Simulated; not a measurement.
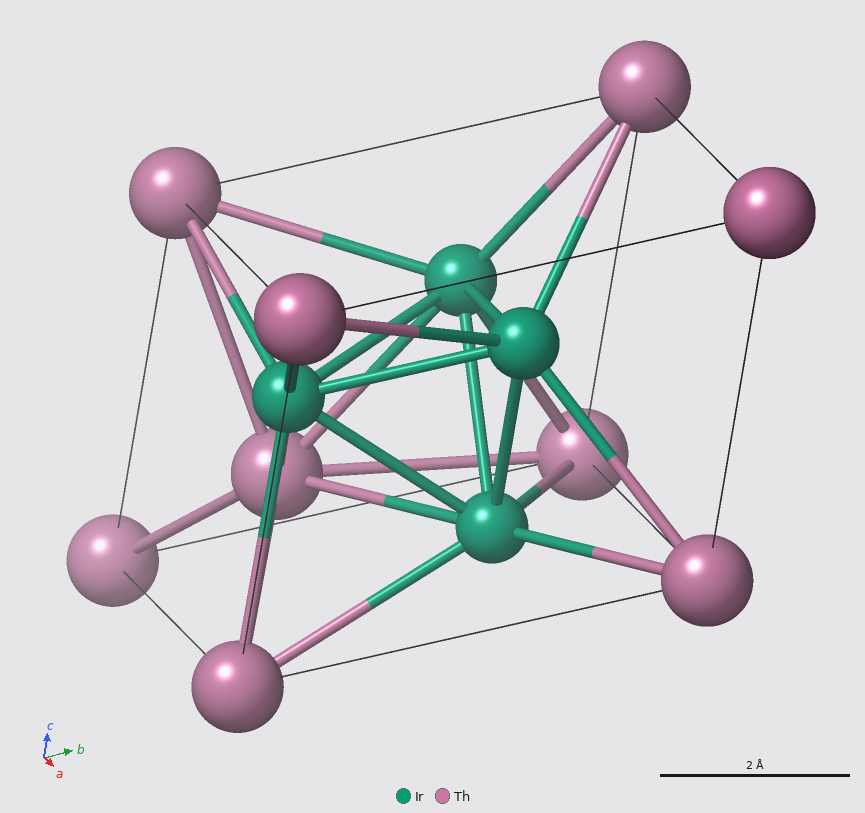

Ball-and-stick representation of a periodic structure, projected slightly off an axis. The frame is the simulation cell; atoms at its boundary are shown with their periodic copies.

Run with an electronic-structure code, DFT, PAW plane waves, PBE and these settings: a plane-wave cutoff of 420 eV, a 6×6×6 sampling of the Brillouin zone, Gaussian smearing of 0.046 eV, no spin polarisation.

Q: What charge does Bader's analysis assign to each element?

A: Th +1.61 e; Ir -0.80 e.

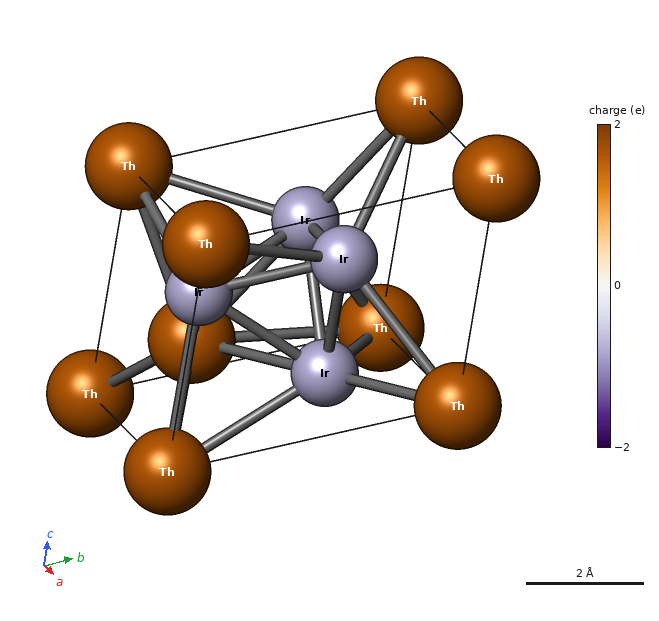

The atoms coloured by those charges.

Origin of the cell: a structure as deposited in the Crystallography Open Database, scaled to 96.5 % of the listed volume. The picture shows the end point of a geometry optimisation with DFT, PAW plane waves, PBE.

The run behind this (6 atoms in its input) needed 72 s (wall time) on 2 threads of Arm Neoverse N1, with a peak memory of 0.52 GiB. The host was shared, and the program was a development build.
